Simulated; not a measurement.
```
CELL_PARAMETERS angstrom
0.00000 5.12019 0.00000
5.69828 0.00000 0.00000
0.00000 -2.56010 -2.84914
ATOMIC_POSITIONS crystal
Ga 0.00000 0.00942 0.00000
Ga 0.50000 0.50942 0.00000
P 0.00000 0.72880 0.50000
P 0.50000 0.22880 0.50000
```

Space group C2; changed on purpose from its base cell (mode 4 frozen in at -0.117 Å, strain +e along z and -e/2 along x and y -0.0700); not relaxed (largest force 1.6 eV/Å); PAW files of the earlier set (soft_1).

Computed with DFT PBE, scalar-relativistic, plane waves, PAW.

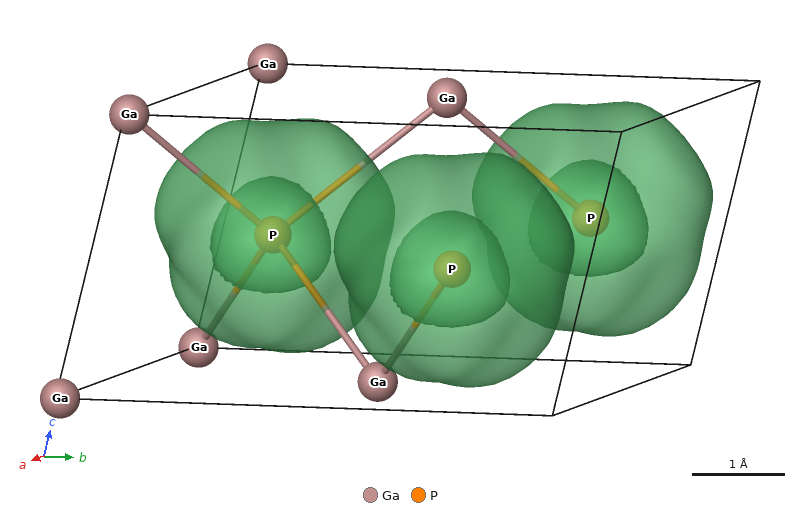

GaP. Isosurface of the ELF at 0.65 (green), seen slightly off an axis. Core shells and regions of very low density are left out. Sticks mark near contacts.

> Where are the electrons localised?

At this value the surface marks out two regions on P in which the atom's valence shell and bonds are merged, counted in one cell of 4 atoms. Regions shared between cells count once.

Values along some short contacts:
Ga–P (2.29 Å): the ELF peaks at about 0.90 in the valence shell of P, 0.9 Å from its nucleus, and is about 0.75 at the midpoint. Ga–P (2.49 Å): the ELF peaks at about 0.90 in the valence shell of P, 0.9 Å from its nucleus, and is about 0.75 at the midpoint.

Cost: the PBE single point behind this (2 atoms in its input) took 13 s (wall time) on one thread of Intel Xeon Platinum 8259CL (Skylake/Cascade Lake), with a peak memory of 0.45 GiB. Launch command: `dft run input.yaml --threads 1 --pin off --max-ram 2048MiB --backend cpu --events-out ev --progress --plain --runs-dir out`. The host was shared with other jobs. The program was a development build.
